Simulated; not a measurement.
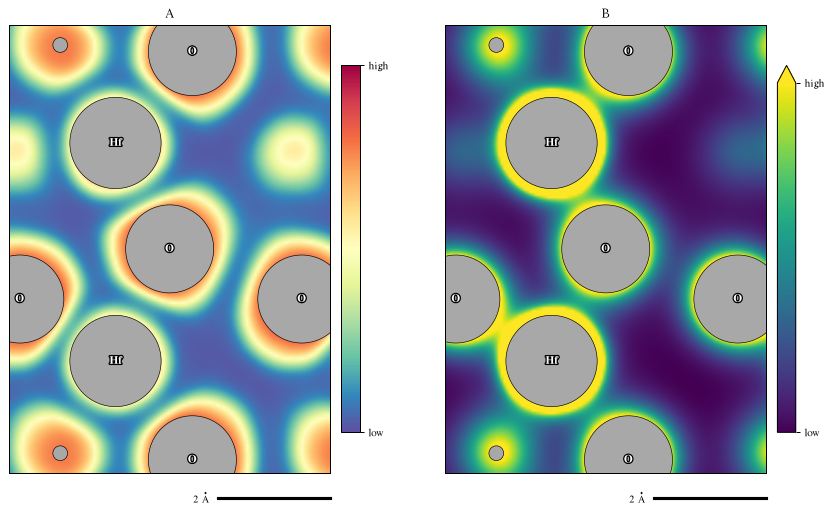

HfO2: 2 fields on the (101̄) plane of the conventional cell, with unlabelled colour scales. Grey discs cover the atomic cores.

Space group Pca2₁; a cell that goes back to a database of computed crystals (as listed there, or changed since), not necessarily the ambient phase; started from the database structure prototype, which need not be the ambient phase.

Method: DFT, PBEsol, plane waves, PAW.

> The panels show electron localisation function and valence pseudo-density in some order. Assign them.

Panel A: electron localisation function. Panel B: valence pseudo-density. From the grid: Hf–O (2.03 Å): ρ is about 0.9 e/Å³ halfway; the ELF peaks at about 0.85 in the valence shell of O, 0.6 Å from its nucleus, and drops to about 0.20 between the two atoms; no localised pair shows between them. Hf–O (2.12 Å): the density is about 0.71 e/Å³ at the midpoint; the ELF peaks at about 0.85 in the valence shell of O, 0.6 Å from its nucleus, and drops to about 0.20 between the two atoms (no localised pair shows between them).

Timing: the PBEsol relaxation behind this (12 atoms in its input) took 58 s of wall time on one NVIDIA H100 GPU, with 2 threads of AMD EPYC 7R13 (Zen 3). The host was shared, and the program was a development build.
